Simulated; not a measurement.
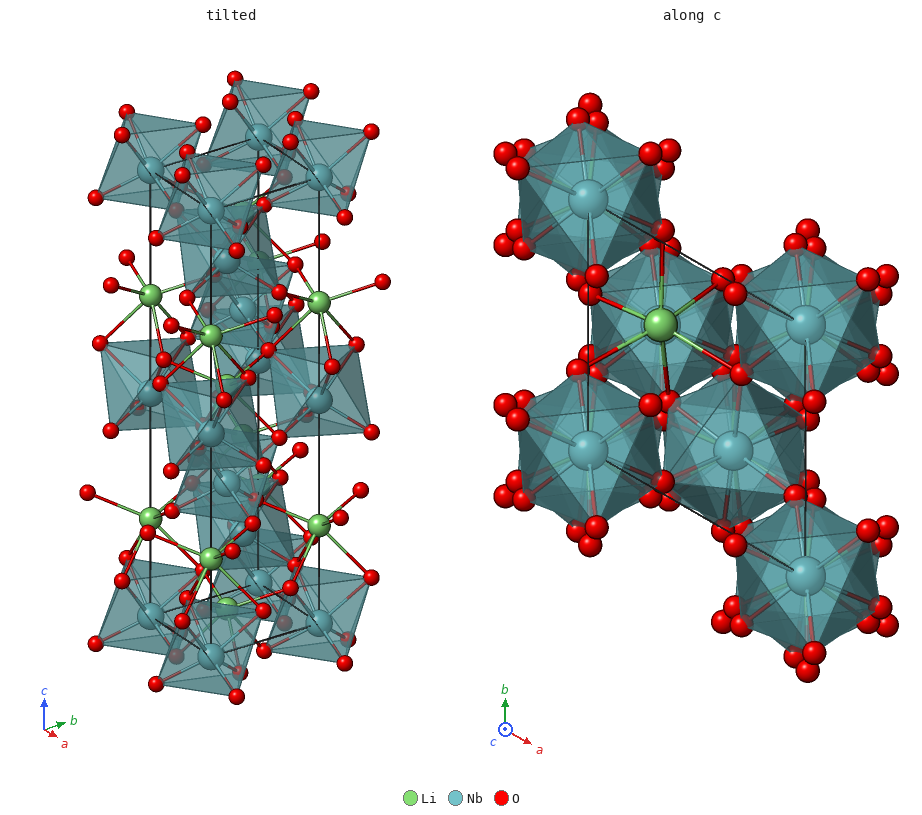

View slightly off an axis and along the c axis, drawn as a polyhedral model. The lines enclose the conventional unit cell; boundary atoms appear with their images. A few atoms beyond the faces are included.

LiNbO₃, space group R3c (No. 161), a = 5.190 Å, b = 5.190 Å, c = 14.014 Å, α = 90.00°, β = 90.00°, γ = 120.00°. Its origin is a measured structure from the Crystallography Open Database. Earlier steps of the study may have refined or changed the cell and positions. It was run through an electronic-structure code as a DFT input.

This one geometry was computed with an electronic-structure code (DFT, plane waves, PAW) at four levels of theory: PBE with spin-orbit coupling, PBE, r2SCAN and PBEsol.

Which level gives the highest pressure at this volume, and what does that say about its equilibrium volume?

Answer. Highest: PBE with spin-orbit coupling (0.0 GPa) and PBE (0.0 GPa), which points to the largest equilibrium volume. Lowest, with the smallest volume: PBEsol (-5.2 GPa). Levels within 0.5 GPa of each other can't be told apart.

How does the band gap change with the level of theory?

Answer. PBE with spin-orbit coupling: a gap of 3.49 eV, indirect; PBEsol: a gap of 3.50 eV, indirect; PBE: a gap of 3.53 eV, indirect; r2SCAN: a gap of 3.94 eV, indirect.

Collect the results in a table.

Answer.
| level | cutoff (eV) | k-mesh of the run's cell | gap (eV) | pressure (GPa) |
| --- | --- | --- | --- | --- |
| PBE with spin-orbit coupling | 420 | 6×6×6 | 3.49 | 0.0 |
| PBE | 420 | 6×6×6 | 3.53 | 0.0 |
| r2SCAN | 500 | 6×6×6 | 3.94 | -4.2 |
| PBEsol | 420 | 6×6×6 | 3.50 | -5.2 |

Gaps are taken on the k-mesh, the band path or extra points of each run.

Wall-clock times with 10 atoms in the input: PBEsol single point, 49 s; PBE single point, 50 s; PBE single point with spin-orbit coupling, 57 s; r2SCAN single point, 64 s. They ran on 2 threads of Intel Xeon 6975P-C (Granite Rapids). Launch command: `dft run input.yaml --threads 2 --pin off --max-ram 5120MiB --backend cpu --events-out ev --progress --plain --runs-dir out`. Each time covers all that its run computed. The hosts were shared with other jobs. The program was a development build.
